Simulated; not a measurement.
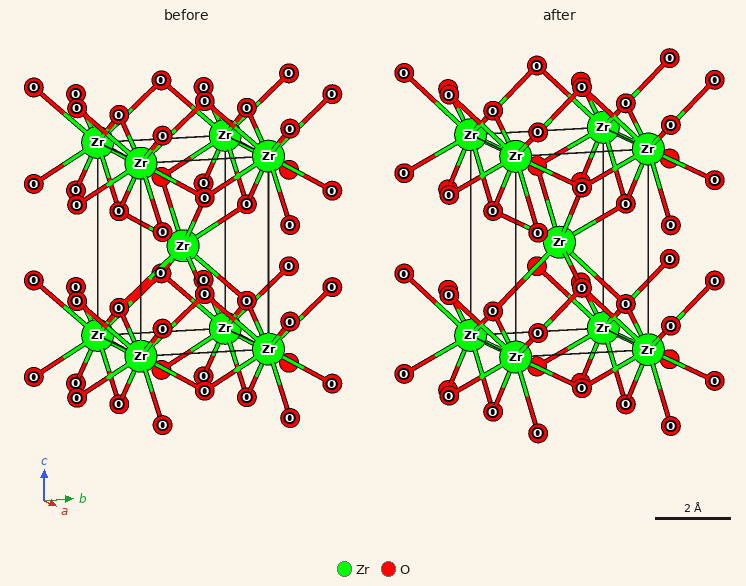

Left: a crystal of ZrO2 (built on the database structure type) at its r2SCAN-relaxed geometry. Right: the same structure after one change, at the same scale. A ball-and-stick model of the cell of the calculation, seen slightly off an axis.

These are results of DFT, r2SCAN with spin-orbit coupling, plane waves, PAW, not measurements. Settings: plane-wave cutoff 500 eV; k-point mesh 8 × 8 × 6; occupations fixed; spin-orbit.

### What was changed?

All lengths are scaled by +4.0 % (volume +12.5 %). The atoms were relaxed with r2SCAN under that strain, and this is a single point on that geometry.

### And its effect?

It costs 85.0 meV per atom. The pressure goes from 0.0 to −17.3 GPa. The principal stresses (compression positive) are −10.9 GPa along c and −20.4 GPa across it. The forces stay under 0.01 eV/Å. The band gap: 4.60 eV before, 4.17 eV after. Some distances before and after: O–Zr 2.398 → 2.580 Å, O–Zr 2.074 → 2.097 Å. The space group stays P4_2/nmc (No. 137).

Run times: of two timed runs behind this (inputs of 6 atoms), the shorter needed 5.1 s of wall time and the longer 6.3 s, on one NVIDIA H100 GPU, with 2 threads of AMD EPYC 7R13 (Zen 3). The hosts were shared, and the program was a development build.
